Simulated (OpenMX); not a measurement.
# A series of single points on TiNi

System: TiNi (2 atoms in the cell).
Method: Kohn-Sham DFT of a periodic cell, LDA, OpenMX 2013 LDA set, spin-polarised (OpenMX 3.8.5).

The 7 runs differ only in the geometry, by an even scaling of the cell at fixed fractional positions. The structure derives from a Materials Project entry.

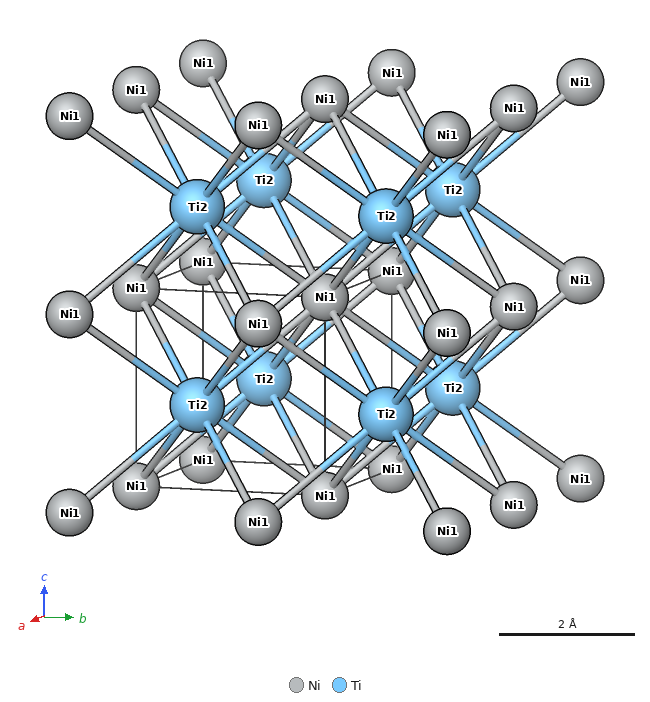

Figure 1. The structure of run 4 (ball-and-stick view of the cell of the calculation, repeated 2 × 2 × 2, seen slightly off an axis; atoms are numbered from 1 in the order of the input). An atom can appear more than once, as a periodic image.

### Input of run 4
```
System.CurrrentDirectory             ./
System.Name                          TiNi
DATA.PATH                            ./DFT_DATA13
level.of.stdout                      1
level.of.fileout                     0
Species.Number                       2
<Definition.of.Atomic.Species
  Ni  Ni6.0H-s3p2d2          Ni_CA13H
  Ti  Ti7.0-s3p2d2           Ti_CA13
Definition.of.Atomic.Species>

Atoms.Number                         2
Atoms.SpeciesAndCoordinates.Unit     FRAC
<Atoms.SpeciesAndCoordinates
    1  Ni    0.0000000000    0.0000000000    0.0000000000   9.500  8.500
    2  Ti    0.5000000000    0.5000000000    0.5000000000   6.500  5.500
Atoms.SpeciesAndCoordinates>

Atoms.UnitVectors.Unit               Ang
<Atoms.UnitVectors
     2.9880661300    0.0000000000    0.0000000000
     0.0000000000    2.9880661300    0.0000000000
     0.0000000000    0.0000000000    2.9880661300
Atoms.UnitVectors>

scf.XcType                           LSDA-CA
scf.SpinPolarization                 on
scf.ElectronicTemperature            580.226
scf.energycutoff                     500.0
scf.maxIter                          160
scf.EigenvalueSolver                 band
scf.Kgrid                            9 9 9
scf.Mixing.Type                      rmm-diisk
scf.Init.Mixing.Weight               0.01
scf.Min.Mixing.Weight                0.001
scf.Max.Mixing.Weight                0.2
scf.Mixing.History                   40
scf.Mixing.StartPulay                15
scf.criterion                        1.0e-8
scf.stress.tensor                    on
MD.Type                              nomd
Band.dispersion                      on
Band.Nkpath                          6
<Band.kpath
   16   0.000000  0.000000  0.000000    0.000000  0.500000  0.000000  G X
   16   0.000000  0.500000  0.000000    0.500000  0.500000  0.000000  X M
   22   0.500000  0.500000  0.000000    0.000000  0.000000  0.000000  M G
   27   0.000000  0.000000  0.000000    0.500000  0.500000  0.500000  G R
   22   0.500000  0.500000  0.500000    0.000000  0.500000  0.000000  R X
   16   0.500000  0.500000  0.000000    0.500000  0.500000  0.500000  M R
Band.kpath>
```

Command:
```bash
openmx TiNi.dat -nt 1 > TiNi.std
```

Run 5 has the same physical settings and fractional positions; its lattice vectors (Å) are:
```
   3.007855    0.000000    0.000000
   0.000000    3.007855    0.000000
   0.000000    0.000000    3.007855
```

### Results, with one run withheld

| run | volume per atom (Å³) | free energy per atom, from the lowest run given (meV) |
| --- | --- | --- |
| 1 | 12.539 | 0.00 |
| 2 | 12.806 | 0.13 |
| 3 | 13.073 | 7.31 |
| 4 | 13.340 | 20.37 |
| 5 | 13.606 | ? |
| 6 | 13.873 | 62.94 |
| 7 | 14.140 | 90.92 |

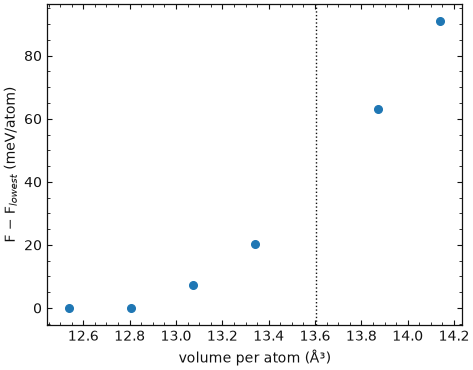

Figure 2. Free energy per atom of the runs given; the dotted line marks run 5.

What should run 5 give?

A cubic polynomial in V^(−2/3) (the Birch–Murnaghan form), fitted to the 6 runs given, misses them by at most 0.11 meV per atom. With x = V^(−2/3) − 0.17836 Å⁻², it reads F = 16.753 − 6180 x + 5.3876e+05 x² + 6.6659e+05 x³ (meV per atom). At run 5 it gives 39.18 meV per atom, and the run itself gives 39.14. The fit has its minimum at 12.666 Å³ per atom, where V d²F/dV² gives 209 GPa: the bulk modulus at this level, since symmetry fixes the shape and the positions.

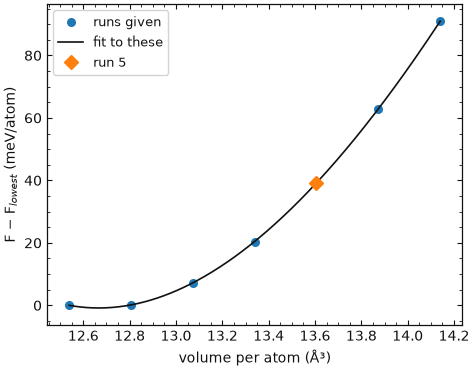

Figure 3. The fit and the withheld run.

### Some lines of the output (run 5)
```
[...]
  Cell_Volume =    183.640003942479 (Bohr^3)
        Total energy (Hartree) at MD = 1
   kloop=0
   kloop=1
   kloop=364
```

Notes: With a small basis of atomic orbitals these values can differ much from converged plane-wave results.

Wall-clock times with 2 atoms in the input: LDA band structure, 4.5 min; LDA single point (6 runs), 3.5 to 5.2 min each. They ran on one thread of Arm Neoverse V2. The times give a sense of scale, and aren't a controlled comparison. The hosts were shared with other jobs, which can slow a run.
